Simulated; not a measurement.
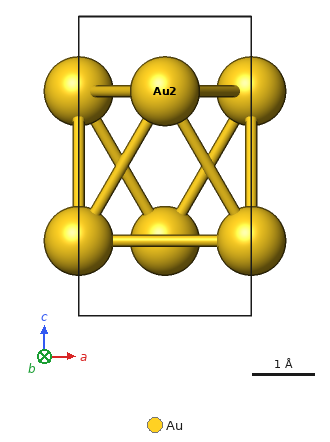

Fig. 1: The structure as given in the input (ball-and-stick view of the cell 2 times as large as that of the calculation, set on its symmetry axes, along the b axis; atoms are numbered from 1 in the order of the input). Near neighbours in the crystal (not all of them lie inside the picture): Au has 12 Au at 2.82 to 2.97 Å.

**Two runs on Au**

System: Au (Cmcm, 2 atoms in the cell).
Method of run A: DFT r2SCAN, scalar-relativistic, plane waves, PAW, no spin polarisation.

The structure derives from a Materials Project entry. Text and figures count atoms from 1; the logs count them from 0 in places.

**Input, run A**
```yaml
crystal:
  lattice:
    - [1.411309965, -2.555933025, 0.0]
    - [1.411309965, 2.555933025, 0.0]
    - [0.0, 0.0, 4.89316961]
  atoms:
    - { symbol: Au, position: [0.66532797, 0.33467203, 0.25] }
    - { symbol: Au, position: [0.33467203, 0.66532797, 0.75] }
basis:
  ecutwfc: 500
kpoints:
  mp_grid: { grid: [8, 8, 4] }
hamiltonian:
  xc: r2scan
scf:
  occupations: { method: gaussian, width: 0.1 }
output:
  forces: true
  stress: true
  eigenvalues: true
```

Hardware: 2 threads of an Arm (aarch64) CPU, shared host.

**Output, shortened to warnings, some set-up lines, iterations and results (run A)**
```
Basis set: ecut = 500 eV, 889 PW (Γ), exchange–correlation on 96×96×144 points (64 copies of the dense FFT grid, shifted against one another)
Symmetry: 8 space group operations
k-points: 63 of 256
Initial density: superposition of atomic densities (neutral atoms: chi_scale 0, normalization atom), corrected by the library's trained network
[...]
SCF iter   1: F=—  HF=-26326.996340 eV  |F-HF|=—  |Δ(HF+E_count)|=         —  Δρ=1.56e-2  dr2=8.71e-2  dr2_τ=6.59e-3  ethr=1.77e-3  ⟨swp⟩=4.9  Hψ=5486  notcnv=0
SCF iter   2: F=—  HF=-26326.980267 eV  |F-HF|=—  |Δ(HF+E_count)|=   1.61e-2  Δρ=5.94e-3  dr2=6.42e-3  dr2_τ=4.84e-3  ethr=2.29e-4  ⟨swp⟩=2.0  Hψ=2830  notcnv=0  defer=14
SCF iter   3: F=—  HF=-26326.979504 eV  |F-HF|=—  |Δ(HF+E_count)|=   7.63e-4  Δρ=2.41e-3  dr2=7.34e-4  dr2_τ=9.16e-5  ethr=1.69e-5  ⟨swp⟩=2.1  Hψ=2174  notcnv=0  defer=14
SCF iter   4: F=—  HF=-26326.979634 eV  |F-HF|=—  |Δ(HF+E_count)|=   1.30e-4  Δρ=1.88e-4  dr2=4.36e-6  dr2_τ=1.45e-6  ethr=1.93e-6  ⟨swp⟩=2.5  Hψ=2474  notcnv=0  defer=14
SCF iter   5: F=—  HF=-26326.979632 eV  |F-HF|=—  |Δ(HF+E_count)|=   1.24e-6  Δρ=4.87e-5  dr2=2.77e-7  dr2_τ=3.71e-8  ethr=1.15e-8  ⟨swp⟩=2.0  Hψ=2298  notcnv=0  defer=14
SCF iter   6: F=-26326.979633 eV  HF=-26326.979633 eV  |F-HF|=4.10e-9  |Δ(HF+E_count)|=   2.88e-7  Δρ=6.83e-6  dr2=1.35e-8  dr2_τ=3.92e-9  ethr=2.63e-10  ⟨swp⟩=5.9  Hψ=6066  …
SCF 1 converged in 6 iterations: F = -26326.979633 eV  dr2 = 1.35e-8
SCF converged after 6 iterations
Free energy (F): -26326.979633 eV
Harris-Foulkes:  -26326.979633 eV  (|F-HF|=4.10e-9)
Internal energy: -26326.975295 eV  (E = F + TS)
E sigma→0 (E₀):  -26326.977464 eV
Entropy (-TS):   -0.004337 eV (-2.169 meV/atom)
Fermi energy:    19.502814 eV
--- Per-component energies (eV) ---
  E_band       = -482.509063
  E_kinetic    = 1210.764640
  E_local      = -3529.824364  (includes V_loc(G=0)·N_el)
  E_nonlocal   = 151.994781
  E_hartree    = 1503.388529
  E_xc         = -435.906290
  E_vxc        = -613.056643  (∫ρ·V_xc dr)
  E_paw        = -19462.681097  (= ΣΔE_a)
  E_vpaw       = -751.004569  (= ΣTr[D̂ρ^β])
  E_aug_tail   = 0.001363  (compensation charges beyond the density's cutoff)
  E_vtau       = 41.836630  (kinetic-family band-sum trace: ∫τ·v_τ [+ j·A + Jᵃ·Aᵃ] dr)
  E_ewald      = -5764.360211
  E_core_change = -0.352647  (= ΣΔE_core)
  E_smearing   = -0.004337  (= −TS)
  E_closure    = -0.000000  (closes the sum)
  Σ components = -26326.979633   (vs F -26326.979633, Δ=0.00e0)
--- Forces (eV/Å), atoms counted from 1 ---
  atom   1  Au     0.00000000     0.00848665     0.00000000
  atom   2  Au     0.00000000    -0.00848665    -0.00000000
  max |Σ_I F_I| component: 0.00e0 eV/Å
--- Stress (GPa, compression-positive) ---
       -1.452398       0.000000      -0.000000
        0.000000       2.279747       0.000000
       -0.000000       0.000000      -0.304650
  P = ⅓ Tr σ = 0.1742 GPa (1.742 kbar)
```

Run B used a changed input.

**The two runs side by side**

| quantity | run A | run B |
| --- | --- | --- |
| outcome | converged | converged |
| free energy per atom (eV) | −13163.4898 | −13163.4993 |
| energy per atom, smearing taken to zero (eV) | −13163.4887 | −13163.4987 |
| gap on the mesh (eV) | 0.00 | 0.00 |
| pressure (GPa) | 0.17 | −0.37 |
| largest force (eV/Å) | 0.008 | 0.010 |
| SCF iterations | 6 | 7 |
| irreducible k-points | 63 | 438 |
| plane waves at Γ | 889 | 889 |
| wall time (shared host) | 3.4 s | 20 s |

What was changed in the input?

The change (lines with − go, lines with + come):
```diff
-  mp_grid: { grid: [8, 8, 4] }
+  mp_grid: { grid: [16, 16, 10] }
+  populations: true
```

The free energy of run B is 9.5 meV per atom lower, which measures how much it depends on this numerical setting. The pressure goes from 0.17 to −0.37 GPa. The SCF takes 7 iterations against 6. The irreducible k-points go from 63 to 438.

**Output, shortened to warnings, some set-up lines, iterations and results (run B)**
```
Basis set: ecut = 500 eV, 889 PW (Γ), exchange–correlation on 96×96×144 points (64 copies of the dense FFT grid, shifted against one another)
Symmetry: 8 space group operations
k-points: 438 of 2560
Initial density: superposition of atomic densities (neutral atoms: chi_scale 0, normalization atom), corrected by the library's trained network
[...]
SCF iter   1: F=—  HF=-26327.014037 eV  |F-HF|=—  |Δ(HF+E_count)|=         —  Δρ=1.49e-2  dr2=8.01e-2  dr2_τ=6.06e-3  ethr=1.77e-3  ⟨swp⟩=4.8  Hψ=38132  notcnv=0
SCF iter   2: F=—  HF=-26326.997595 eV  |F-HF|=—  |Δ(HF+E_count)|=   1.64e-2  Δρ=5.96e-3  dr2=1.18e-2  dr2_τ=2.14e-3  ethr=2.11e-4  ⟨swp⟩=2.0  Hψ=16746  notcnv=0  defer=5
SCF iter   3: F=—  HF=-26326.998223 eV  |F-HF|=—  |Δ(HF+E_count)|=   6.28e-4  Δρ=2.14e-3  dr2=1.28e-3  dr2_τ=5.80e-5  ethr=3.10e-5  ⟨swp⟩=2.1  Hψ=13864  notcnv=0  defer=5
SCF iter   4: F=—  HF=-26326.998636 eV  |F-HF|=—  |Δ(HF+E_count)|=   4.13e-4  Δρ=6.18e-4  dr2=8.86e-5  dr2_τ=7.75e-6  ethr=3.37e-6  ⟨swp⟩=2.0  Hψ=18306  notcnv=0  defer=5
SCF iter   5: F=—  HF=-26326.998672 eV  |F-HF|=—  |Δ(HF+E_count)|=   3.61e-5  Δρ=1.78e-4  dr2=1.34e-5  dr2_τ=6.69e-7  ethr=2.33e-7  ⟨swp⟩=2.3  Hψ=15978  notcnv=0  defer=5
SCF iter   6: F=—  HF=-26326.998673 eV  |F-HF|=—  |Δ(HF+E_count)|=   4.77e-7  Δρ=3.30e-5  dr2=3.89e-7  dr2_τ=9.50e-9  ethr=3.52e-8  ⟨swp⟩=2.0  Hψ=14694  notcnv=0  defer=5
SCF iter   7: F=-26326.998673 eV  HF=-26326.998673 eV  |F-HF|=1.20e-8  |Δ(HF+E_count)|=   1.62e-7  Δρ=8.49e-6  dr2=2.60e-8  dr2_τ=2.70e-9  ethr=2.63e-10  ⟨swp⟩=6.1  Hψ=42155  …
SCF 1 converged in 7 iterations: F = -26326.998673 eV  dr2 = 2.60e-8
SCF converged after 7 iterations
Free energy (F): -26326.998673 eV
Harris-Foulkes:  -26326.998673 eV  (|F-HF|=1.20e-8)
Internal energy: -26326.996305 eV  (E = F + TS)
E sigma→0 (E₀):  -26326.997489 eV
Entropy (-TS):   -0.002368 eV (-1.184 meV/atom)
Fermi energy:    19.547970 eV
--- Per-component energies (eV) ---
  E_band       = -482.846205
  E_kinetic    = 1210.505574
  E_local      = -3529.285796  (includes V_loc(G=0)·N_el)
  E_nonlocal   = 151.970497
  E_hartree    = 1502.986830
  E_xc         = -435.843018
  E_vxc        = -612.972489  (∫ρ·V_xc dr)
  E_paw        = -19462.618898  (= ΣΔE_a)
  E_vpaw       = -750.880125  (= ΣTr[D̂ρ^β])
  E_aug_tail   = 0.001363  (compensation charges beyond the density's cutoff)
  E_vtau       = 41.832833  (kinetic-family band-sum trace: ∫τ·v_τ [+ j·A + Jᵃ·Aᵃ] dr)
  E_ewald      = -5764.360211
  E_core_change = -0.352647  (= ΣΔE_core)
  E_smearing   = -0.002368  (= −TS)
  E_closure    = 0.000000  (closes the sum)
  Σ components = -26326.998673   (vs F -26326.998673, Δ=0.00e0)
--- Forces (eV/Å), atoms counted from 1 ---
  atom   1  Au     0.00000000     0.01005492     0.00000000
  atom   2  Au     0.00000000    -0.01005492    -0.00000000
  max |Σ_I F_I| component: 1.73e-18 eV/Å
--- Stress (GPa, compression-positive) ---
        0.504710       0.000000      -0.000000
        0.000000      -0.545355       0.000000
       -0.000000       0.000000      -1.057702
  P = ⅓ Tr σ = -0.3661 GPa (-3.661 kbar)
--- Löwdin populations: 2 sites ---
  site symbol       q [e]
     0     Au     18.8601
     1     Au     18.8601
  spilling = 0.007362 (of n_electrons = 38.000000)
```

For both runs: Spin–orbit coupling is left out, which matters for Au.
